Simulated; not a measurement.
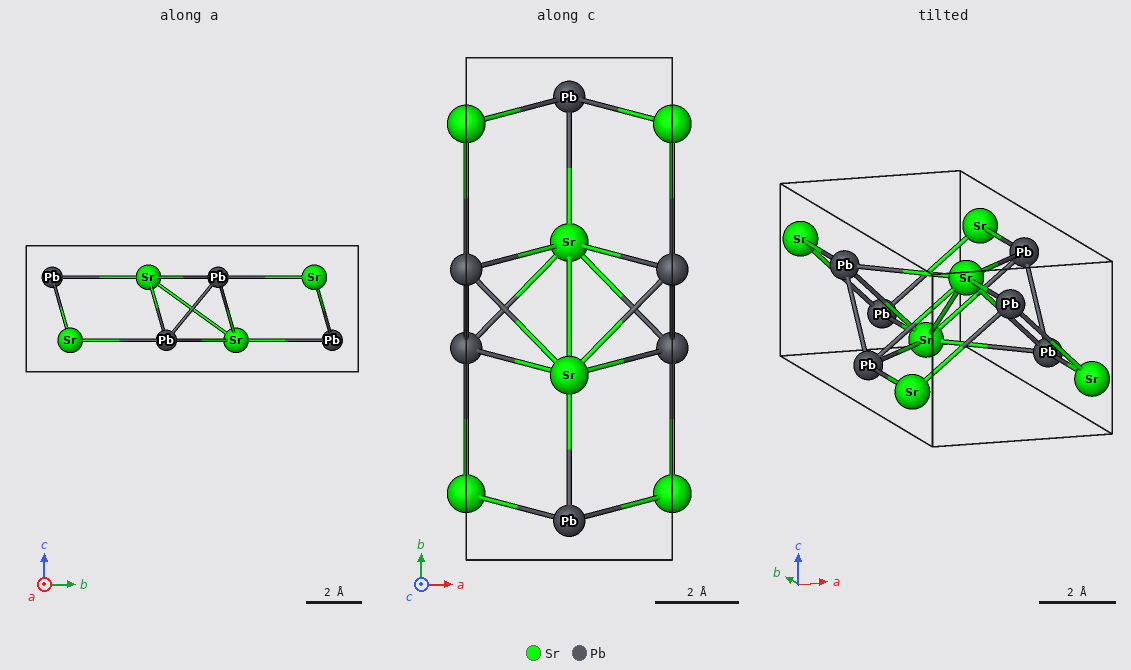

Ball-and-stick representation of a periodic structure, projected along the a axis, along the c axis and slightly off an axis. The wireframe shows the conventional unit cell.

Lattice: a = 5.018 Å, b = 12.230 Å, c = 4.648 Å, α = 90.00°, β = 90.00°, γ = 90.00°.

Question: What is the formula unit?

Answer: SrPb. The cell holds 4 Sr, 4 Pb, counting shared atoms by their share.

Question: State the lattice type.

Answer: Base-centred orthorhombic.

Question: State the space group and its number.

Answer: Cmcm (No. 63), with Sr on 4c and Pb on 4c.

Its origin is a structure as deposited in the Crystallography Open Database. Earlier steps of the study may have refined or changed the cell and positions. It went into a calculation with the program.

At this level of theory the cell isn't at rest (force components up to 0.6 eV/Å), so its distances can differ from those at equilibrium, the more so the softer the solid.

A run of the PBE single point behind this (4 atoms in its input) took 12 s of wall time on one thread of Intel Xeon at 2.5 GHz (Skylake/Cascade Lake), with a peak memory of 0.43 GiB. The host was shared, and the program was a development build.
